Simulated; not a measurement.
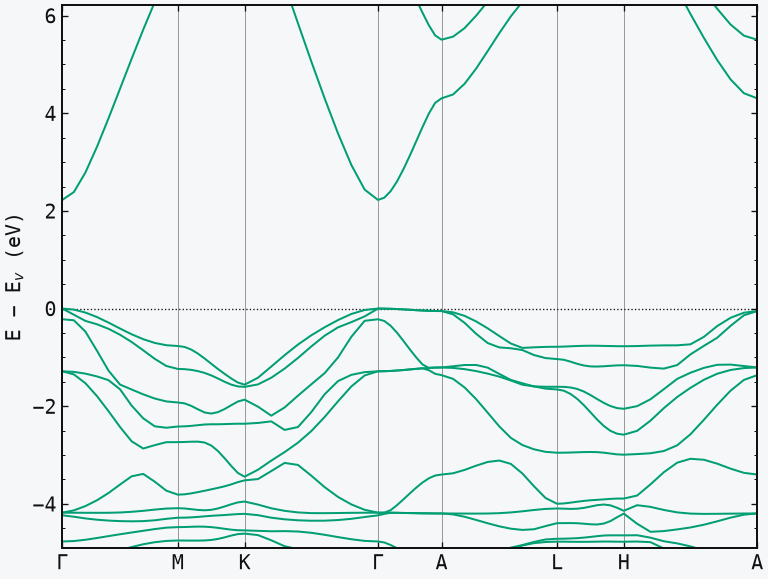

Band structure. Energies are counted from the top of the valence band. The path runs straight from each named point to the next.

**Which of these calculations gave it?**
A. TaO₂, space group P4_2/mnm (No. 136), 6 atoms in the cell (a = 5.007 Å, c = 2.876 Å (tetragonal axes)); PBEsol
B. RuAl₂, space group I4/mmm, 3 atoms in the primitive cell (a = 3.121 Å, c = 8.444 Å (tetragonal axes)); LDA
C. MgZnO₂, space group P3m1, 4 atoms in the cell (a = 3.306 Å, c = 5.209 Å (hexagonal axes)); r2SCAN

C. A semiconductor. The gap along this path is 2.23 eV and direct: both edges lie at Γ. At A the top valence band lies only 0.05 eV lower. Two bands meet at the valence-band top at Γ: it is doubly degenerate (spin aside). The direct gaps are 2.23 eV at Γ and 4.36 eV at A. A hexagonal (primitive) lattice: the path Γ–M–K–Γ–A–L–H–A runs through the special points of its Brillouin zone.

Method: r2SCAN, all-electron LAPW, no spin polarisation, no spin-orbit coupling, 9×9×5 k mesh, Fermi-Dirac smearing of 0.05 eV.

LDA, GGA and most meta-GGA functionals understate gaps. The cell is at −5 GPa in this functional. The cell comes from a database of computed structures, and whether it is the stable form of this composition wasn't checked.

Wall time of the runs: PBEsol band structure (6 atoms), 11 s on 2 threads of Arm Neoverse V1; LDA band structure (3 atoms), 27 s on 2 threads of AMD EPYC 7R43 (Zen 3); r2SCAN band structure (4 atoms), 52 s on 2 threads of Intel Xeon at 2.7 GHz. The times give a sense of scale, and aren't a controlled comparison. The hosts were shared, and the program was a development build.
